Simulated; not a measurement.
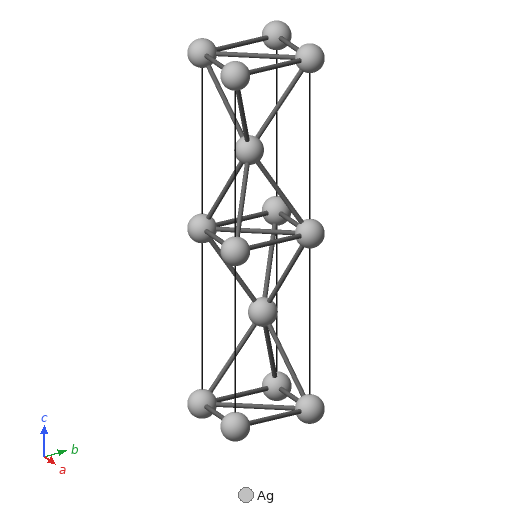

System: Ag, space group P6_3/mmc (No. 194). The picture shows the cell.

The given structure:
```yaml
crystal:
  lattice:
    - [2.90521, 0.00000, 0.00000]
    - [-1.45260, 2.51598, 0.00000]
    - [0.00000, 0.00000, 9.46699]
  atoms:
    - { symbol: Ag, position: [0.33333, 0.66667, 0.25000] }
    - { symbol: Ag, position: [0.66667, 0.33333, 0.75000] }
    - { symbol: Ag, position: [0.00000, 0.00000, 0.00000] }
    - { symbol: Ag, position: [0.00000, 0.00000, 0.50000] }
```

Method: one atom of a crystal moved along a line, all else fixed, by plane-wave density functional theory with PAW datasets, free energies less that of the undisturbed cell, pressure positive in compression; scalar-relativistic. Level: r2SCAN, no spin polarisation.

- wave cutoff: 500 eV
- k mesh: 18×18×6
- occupations: Gaussian
- smearing width: 0.15 eV
- k shift: (0, 0, 0) (mesh steps)
- start: relaxed
- moved atom: 1
- direction: (0.5774, 0.5774, 0.5774) (Cartesian unit vector)

Predict the energy change, force along the direction (sum over moved atoms) and pressure against displacement. The displacement takes the values −0.45, −0.15, 0.00, 0.30 Å.

The energy rises on both sides of the starting structure, which is therefore a minimum along this path. The energy change is 0.2839 eV/cell at displacement −0.45 Å and 0.1284 eV/cell at 0.30 Å; the lowest computed point is at displacement 0.00 Å (0.0000 eV/cell), and no other minimum shows. The force along the direction (sum over moved atoms) falls from 1.42 eV/Å at displacement −0.45 Å to −0.95 eV/Å at 0.30 Å, and changes sign near 0.00 Å. The pressure goes from 2.862 GPa at displacement −0.45 Å to 1.342 GPa at 0.30 Å, not monotonically, with a low of 0.053 GPa at 0.00 Å.

```json
{"displacement (Å)": "-0.45", "energy change (eV/cell)": "0.2839", "force along the direction (sum over moved atoms) (eV/Å)": "1.42", "pressure (GPa)": "2.862"}
{"displacement (Å)": "-0.15", "energy change (eV/cell)": "0.0282", "force along the direction (sum over moved atoms) (eV/Å)": "0.38", "pressure (GPa)": "0.349"}
{"displacement (Å)": "0.00", "energy change (eV/cell)": "0.0000", "force along the direction (sum over moved atoms) (eV/Å)": "0.00", "pressure (GPa)": "0.053"}
{"displacement (Å)": "0.30", "energy change (eV/cell)": "0.1284", "force along the direction (sum over moved atoms) (eV/Å)": "-0.95", "pressure (GPa)": "1.342"}
```

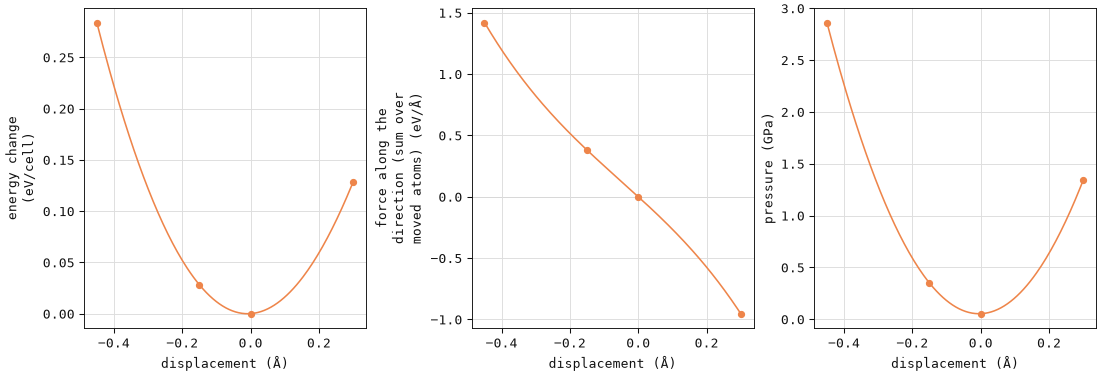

Cost: 4 of the runs behind this (r2SCAN single point; inputs of 4 atoms) took 9 s to 7.5 min of wall time each, on 1 to 2 threads of Intel Xeon at 2.7 GHz or virtual AMD Turin (Zen 5). Launch command of the longest: `dft run input.yaml --threads 1 --pin off --max-ram 2560MiB --backend cpu --events-out ev --progress --plain --runs-dir out`. The hosts were shared with other jobs. The program was a development build.
